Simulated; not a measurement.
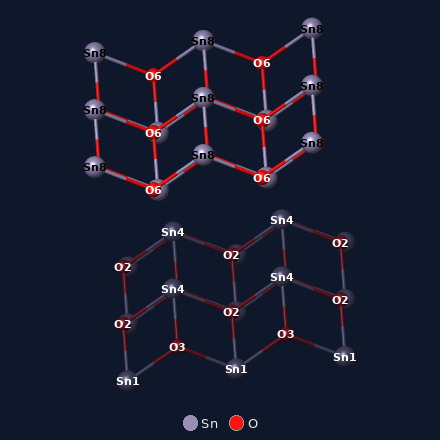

Two computed energy maps of cells of SnO. The picture above is the structure of the first map (first grid point; the lower layer is drawn fainter).

Map 1

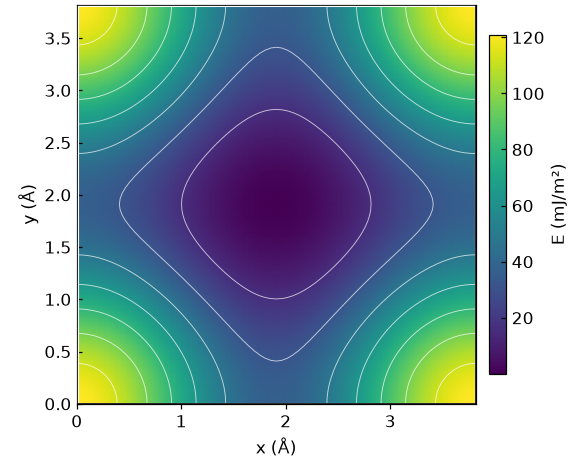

A bilayer of two SnO sheets, the upper one turned by 180 degrees about the normal (8 atoms in the cell). 
- The upper layer of a bilayer is slid over the lower one; relaxed at each slide: nothing; the origin of the map has Sn5 above Sn4; the distance between the facing planes is held at 4.10 Å.
- Places are given modulo a cell vector. The map is drawn in real space over the plane of the slide.
- The scan uses an 8 × 8 grid; 15 points were computed and 49 follow by symmetry.
- All energies are given in mJ/m² relative to the lowest grid point.
- At a held distance the lowest stacking need not be the one that binds best once the distance relaxes.
- These are results of DFT PBE+D3(BJ), scalar-relativistic, plane waves, PAW, not measurements. Settings: cutoff 420 eV, k-mesh 7×7×1, gaussian smearing 0.05 eV, no spin polarisation.

Drawn: a smooth colour map with a few white contour lines, the outline of one cell of the plane. Between grid points the surface is interpolated.

Map 2

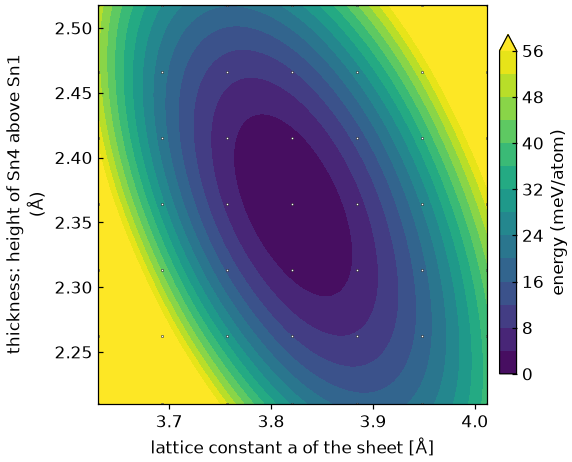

A two-dimensional sheet of SnO (4 atoms in the cell). The lattice constant and the thickness of a sheet are varied, nothing relaxed. Coordinates scanned: (1) lattice constant a of the sheet (both vectors scaled alike); (2) thickness: height of Sn4 above Sn1, all heights scaled alike. The scan uses a 7 × 7 grid. Points are written as (first, second). All energies are given in meV/atom relative to the lowest grid point. This map comes from DFT PBE+D3(BJ), scalar-relativistic, plane waves, PAW. Settings: cutoff 420 eV, k-mesh 6×6×1, gaussian smearing 0.02 eV, no spin polarisation.

Drawn: filled contours, dots at the grid points, one colour for all values above the top of the scale. Between grid points the surface is interpolated.

> Summarise the maps one by one.

Map 1: The lowest grid point is at (4/8, 4/8) of the cell vectors. It is the only kind of minimum in the scanned range. The highest grid point, (0/8, 0/8) of the cell vectors, lies 121 mJ/m² above the lowest. On the interpolated surface the easiest way out of the lowest well to its copy in the next cell or period passes a barrier of about 36 mJ/m². Facing atoms of the upper layer at the lowest point: Sn above Sn of a deeper plane, the O behind them above O; at the highest: Sn above Sn, the O behind them above O.
Map 2: The lowest grid point is at (3.821 Å, 2.364 Å). It is the only kind of minimum in the scanned range. The highest grid point, (3.630 Å, 2.210 Å), lies 154 meV/atom above the lowest. Round the minimum the valley is somewhat tilted: raising the first coordinate shifts the best value of the second coordinate downwards (coupling k₁₂/√(k₁₁k₂₂) about 0.5).

Of two timed runs behind this (inputs of 4 to 8 atoms), the shorter needed 3.6 min of wall time and the longer 7.5 min, on one thread of AMD EPYC 7R43 (Zen 3) or Intel Xeon 6975P-C (Granite Rapids). Launch command: `dft run input.yaml --threads 1 --pin off --max-ram 3072MiB --backend cpu --events-out ev --progress --plain --runs-dir out`. The hosts were shared, so the times are rough. The program was a development build.
